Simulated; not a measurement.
# A series of single points on Ge

System: Ge (Cmcm, 2 atoms in the cell).
Method: Kohn-Sham DFT of a periodic cell, PBE0, built-in PAW, no spin polarisation.

The 5 runs differ only in the geometry, by an even scaling of the cell at fixed fractional positions. The structure derives from a Materials Project entry.

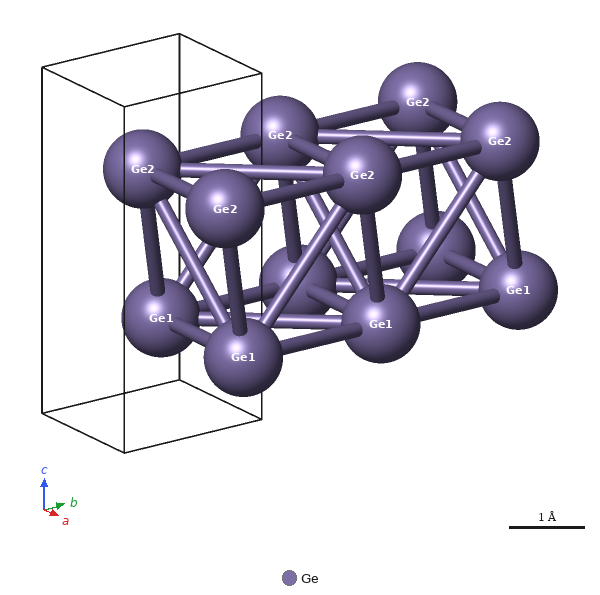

Figure 1. The structure of run 3 (ball-and-stick view of the cell of the calculation, repeated 2 × 3 × 1, seen slightly off an axis; atoms are numbered from 1 in the order of the input).

### Input of run 3
```yaml
crystal:
  lattice:
    - [1.488052925, -2.59468961, 0.0]
    - [1.488052925, 2.59468961, 0.0]
    - [0.0, 0.0, 4.72759579]
  atoms:
    - { symbol: Ge, position: [0.33344663, 0.66655337, 0.25] }
    - { symbol: Ge, position: [0.66655337, 0.33344663, 0.75] }
hamiltonian:
  xc: pbe0
  pseudopotentials: { kind: paw }
kpoints:
  mp_grid: { grid: [6, 6, 4] }
scf:
  occupations: { method: fermi_dirac, width: 0.05 }
output:
  forces: true
  stress: true
  eigenvalues: true
```

Lattice vectors (Å) and fractional positions of run 3:
```
   1.488053   -2.594690    0.000000
   1.488053    2.594690    0.000000
   0.000000    0.000000    4.727596
Ge  0.333447  0.666553  0.250000
Ge  0.666553  0.333447  0.750000
```

Run 4 differs from it as follows:
```diff
-    - [1.488052925, -2.59468961, 0.0]
-    - [1.488052925, 2.59468961, 0.0]
-    - [0.0, 0.0, 4.72759579]
+    - [1.4979078673, -2.6118734857, 0.0]
+    - [1.4979078673, 2.6118734857, 0.0]
+    - [0.0, 0.0, 4.7589052838]
```

### Results, with one run withheld

| run | volume per atom (Å³) | free energy per atom, from the lowest run given (meV) | pressure (GPa) |
| --- | --- | --- | --- |
| 1 | 17.158 | 24.24 | 6.67 |
| 2 | 17.888 | 3.64 | 2.50 |
| 3 | 18.253 | 0.00 | 0.72 |
| 4 | 18.618 | ? | ? |
| 5 | 19.349 | 10.63 | −3.61 |

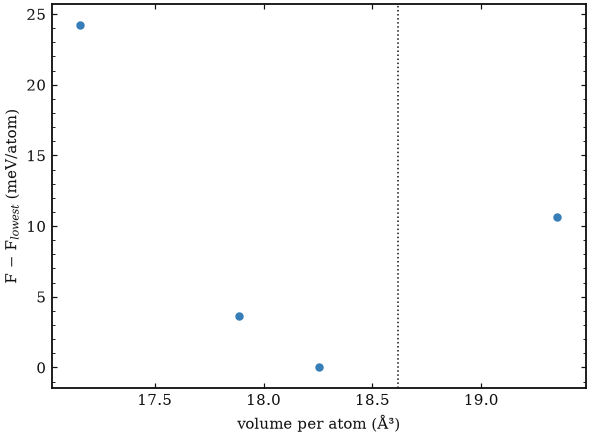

Figure 2. Free energy per atom of the runs given; the dotted line marks run 4.

What should run 4 give?

A quadratic polynomial in V^(−2/3) (the Birch–Murnaghan form), fitted to the 4 runs given, misses them by at most 0.02 meV per atom. With x = V^(−2/3) − 0.14488 Å⁻², it reads F = 0.74059 + 1528.8 x + 5.1243e+05 x² (meV per atom). At run 4 it gives 0.15 meV per atom, and the run itself gives 0.20. The slope of the fit gives a pressure −dF/dV of −0.86 GPa there, and the run prints −0.88 GPa. The fit has its minimum at 18.417 Å³ per atom, where V d²F/dV² gives 81.5 GPa. Cell shape and fractional positions are held, so this is the stiffness under even scaling; the relaxed bulk modulus wasn't computed.

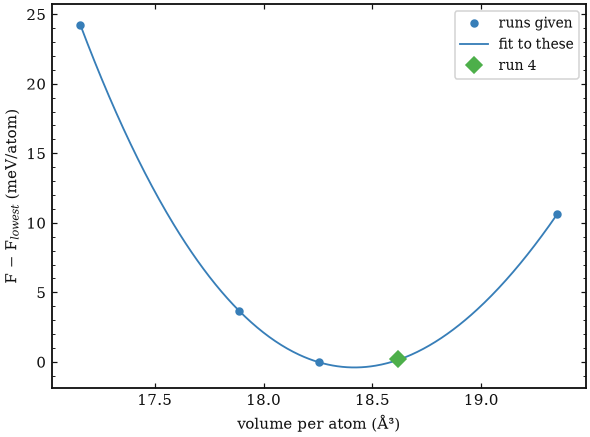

Figure 3. The fit and the withheld run.

### Output, shortened to warnings, some set-up lines, iterations and results (run 4)
```
Warning: output.stress: scf.convergence.dr2_threshold = 1e-7 eV (the SCF's general default) is looser than the 2e-10 eV advised for a printed stress (1e-10 eV for each atom of the cell: 2). What an SCF threshold leaves in a stress goes as its square root, and in the free energy as the threshold itself, and one threshold admits the most on a small cell: of the crystals measured, under no hybrid …
Warning: output.stress: scf.exx.energy_threshold = 1e-6 eV is looser than the 2e-8 eV advised for a stress under a hybrid functional (1e-8 eV for each atom of the cell: 2). Every SCF of the exchange loop can meet its threshold on dr2 while the loop round them stops early: no threshold on dr2 bounds what that leaves in the stress. Set scf.exx.energy_threshold to 2e-8 eV or tighter. The threshold …
Basis set: ecut = 420 eV, 715 PW (Γ), exchange–correlation on 48×48×64 points (8 copies of the dense FFT grid, shifted against one another)
Symmetry: 8 space group operations
k-points: 39 of 144
Initial density: superposition of atomic densities (neutral atoms: chi_scale 0, normalization atom), corrected by the library's trained network
[...]
SCF iter   1: F=—  HF=-8589.255297 eV  |F-HF|=—  |Δ(HF+E_count)|=         —  Δρ=2.54e-3  dr2=1.96e-3  ethr=1.77e-3  ⟨swp⟩=5.3  Hψ=2574  notcnv=0
SCF iter   2: F=—  HF=-8589.255338 eV  |F-HF|=—  |Δ(HF+E_count)|=   4.09e-5  Δρ=1.29e-3  dr2=3.80e-4  ethr=6.99e-6  ⟨swp⟩=3.1  Hψ=1597  notcnv=0  defer=1
SCF iter   3: F=—  HF=-8589.255425 eV  |F-HF|=—  |Δ(HF+E_count)|=   8.73e-5  Δρ=2.10e-4  dr2=1.14e-5  ethr=3.83e-8  ⟨swp⟩=3.0  Hψ=3037  notcnv=0
SCF iter   4: F=—  HF=-8589.255413 eV  |F-HF|=—  |Δ(HF+E_count)|=   1.18e-5  Δρ=7.12e-5  dr2=1.14e-6  ethr=3.83e-8  ⟨swp⟩=3.0  Hψ=1817  notcnv=0
SCF iter   5: F=—  HF=-8589.255414 eV  |F-HF|=—  |Δ(HF+E_count)|=   5.16e-7  Δρ=6.71e-6  dr2=9.52e-9  ethr=4.08e-9  ⟨swp⟩=3.0  Hψ=1415  notcnv=0
[... 22 lines ...]
SCF iter  10: F=—  HF=-8590.639927 eV  |F-HF|=—  |Δ(HF+E_count)|=   5.36e-8  Δρ=1.84e-6  dr2=4.02e-9  ethr=1.00e-12  ⟨swp⟩=4.0  Hψ=2123  notcnv=0
SCF iter  11: F=—  HF=-8590.639927 eV  |F-HF|=—  |Δ(HF+E_count)|=   7.94e-9  Δρ=5.43e-7  dr2=6.20e-10  ethr=1.00e-12  ⟨swp⟩=3.8  Hψ=1855  notcnv=0
SCF iter  12: F=—  HF=-8590.639927 eV  |F-HF|=—  |Δ(HF+E_count)|=   1.39e-9  Δρ=3.30e-7  dr2=9.81e-11  ethr=1.00e-12  ⟨swp⟩=2.7  Hψ=1291  notcnv=0
SCF iter  13: F=-8590.639927 eV  HF=-8590.639927 eV  |F-HF|=0.00e0  |Δ(HF+E_count)|=  9.46e-11  Δρ=6.50e-8  dr2=1.09e-12  ethr=1.00e-12  ⟨swp⟩=2.1  Hψ=1253  notcnv=0
SCF 3 converged in 13 iterations: F = -8590.639927 eV  dr2 = 1.09e-12
  Residual-converged pass: ⟨swp⟩=3.9  Hψ=2332  notcnv=0  max |occ|·‖R‖ = 9.4e-9 eV (tolerance 1.0e-8 eV)  dr2=6.31e-13  dr2_onsite=8.82e-13  max |Δocc| = 6.4e-13
hybrid outer 2: dexx = +9.909e-7 eV, tail = 2.65e-8 eV, Δε = 2.07e-2 eV (about 7.80e-4 eV left of the loop's levels), ΔF = 6.18e-4 eV/Å (tail 2.64e-4)
hybrid SCF converged: 2 outer / 23 inner (+6 warm-up), last move |dexx| = 9.91e-7 eV, tail = 2.65e-8 eV
Stability not checked: this state was not tested for a lower state beside it, because the functional holds exact exchange (a hybrid, or Hartree-Fock), whose exchange loop this test does not read (fock_operator; see scf.lower_state_search)
Free energy (F): -8590.639927 eV
Frozen-core exchange: fock
Harris-Foulkes:  -8590.639927 eV  (|F-HF|=0.00e0)
Internal energy: -8590.636750 eV  (E = F + TS)
E sigma→0 (E₀):  -8590.638339 eV
Entropy (-TS):   -0.003177 eV (-1.588 meV/atom)
Fermi energy:    11.582075 eV
--- Per-component energies (eV) ---
  E_band       = -307.446733
  E_kinetic    = 218.458793
  E_local      = -4235.593880  (includes V_loc(G=0)·N_el)
  E_nonlocal   = 832.171574
  E_hartree    = 1855.489536
  E_xc         = -116.438692
  E_vxc        = -99.700740  (∫ρ·V_xc dr)
  E_exx        = -119.797053  (= α·E_x^exact, valence–valence)
  E_paw        = -3949.073559  (= ΣΔE_a)
  E_vpaw       = -494.168439  (= ΣTr[D̂ρ^β])
  E_aug_tail   = 0.000686  (compensation charges beyond the density's cutoff)
  E_ewald      = -3075.047688
  E_core_change = -0.806467  (= ΣΔE_core)
  E_smearing   = -0.003177  (= −TS)
  E_closure    = 0.000001  (closes the sum)
  Σ components = -8590.639927   (vs F -8590.639927, Δ=0.00e0)
--- Forces (eV/Å), atoms counted from 1 ---
  atom   1  Ge     0.00000000     0.02250990     0.00000000
  atom   2  Ge     0.00000000    -0.02250990     0.00000000
  max |Σ_I F_I| component: 6.94e-18 eV/Å
--- Stress (GPa, compression-positive) ---
       -2.796370       0.000000       0.000000
        0.000000      -2.938735       0.000000
        0.000000       0.000000       3.092452
  P = ⅓ Tr σ = -0.8809 GPa (-8.809 kbar)
```

Warnings of the run: the exchange loop's threshold is looser than advised for the stress; the SCF threshold is looser than advised for the printed stress.

Timing: 5 timed runs behind this (PBE0 single point; inputs of 2 atoms) took 29 to 48 s of wall time each (median 37 s), on 2 threads of Intel Xeon at 2.7 GHz. Launch command: `dft run input.yaml --threads 2 --pin off --max-ram 5632MiB --backend cpu --events-out ev --progress --plain --runs-dir out`. The hosts were shared, and the program was a development build.
